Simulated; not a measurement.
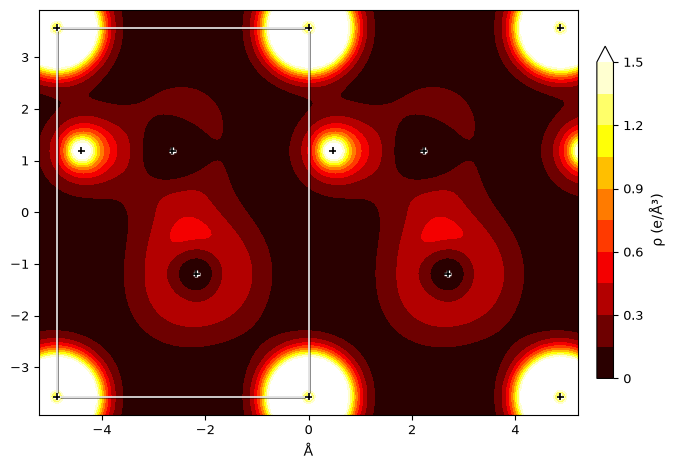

The valence charge density (pseudo) on a plane through atoms (crosses mark nuclei in the plane).

These are results of an electronic-structure code, DFT, PBEsol, PAW with the program's default frozen-core files, scalar-relativistic; relaxation of cell and atoms, not measurements.

Candidates:
A. AgCl, a = 5.42 Å, b = 5.42 Å, c = 5.42 Å, α = 90.00°, β = 90.00°, γ = 90.00°. Space group Fm-3m.
B. HgS, a = 5.88 Å, b = 5.88 Å, c = 5.88 Å, α = 90.00°, β = 90.00°, γ = 90.00°. Space group F-43m.
C. SrAlSiH, a = 4.12 Å, b = 4.12 Å, c = 4.87 Å, α = 90.00°, β = 90.00°, γ = 120.00°. Space group P3m1; a structure from a database of computed crystals, not necessarily the ambient phase; changed on purpose from its base cell (in-plane strain -0.02, out-of-plane length and atoms relaxed by PAW); computed pressure about 3 GPa in this cell.

**Which candidate gave the map?**

Candidate C: SrAlSiH on the (110) plane of the conventional cell, which holds Sr, Al, Si and H. Al–H (1.76 Å): ρ at the midpoint is about 0.34 e/Å³. Al–Si (2.42 Å): ρ at the midpoint is about 0.43 e/Å³.

Time and hardware: 3 timed runs behind this (PBEsol relaxation; inputs of 2 to 4 atoms) needed 4.5 to 27 s of wall time each, on one thread of Arm Neoverse V2 or Intel Xeon Platinum 8375C (Ice Lake). The hosts were shared, and the program was a development build.
